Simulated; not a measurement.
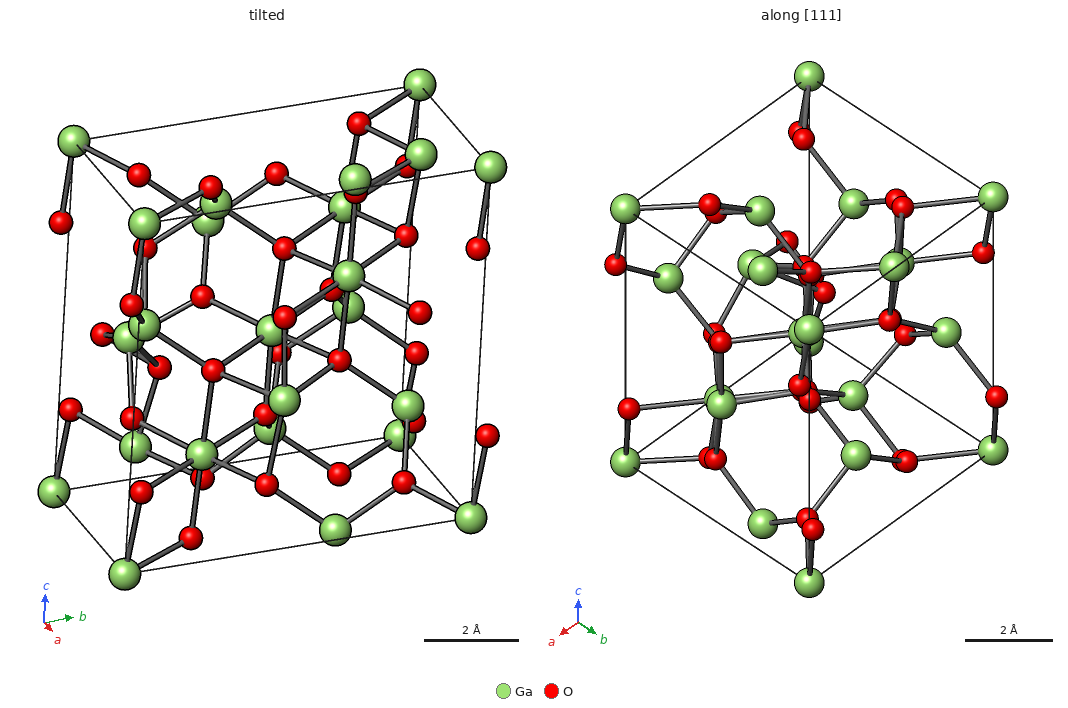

The image is a ball-and-stick drawing of a crystal, viewed slightly off an axis and along [111]. One simulation cell is framed, with atoms on its boundary repeated. Cell: a = 7.639 Å, b = 7.757 Å, c = 8.519 Å, α = 72.52°, β = 75.43°, γ = 67.19°.

The material is Ga16O25. Space group: P1, with no symmetry beyond the lattice. One cell contains 16 Ga, 25 O, 41 atoms in all.

The cell started as a structure listed in the Materials Project, repeated into a supercell with a point defect put in. The atoms were relaxed in a fixed cell with DFT PBE, scalar-relativistic, plane waves, PAW.

Time and hardware: the PBE relaxation behind this (41 atoms in its input) needed 3.9 min of wall time on 8 threads of Arm Neoverse V1, with a peak memory of 2.1 GiB. The host was shared with other jobs. The program was a development build.
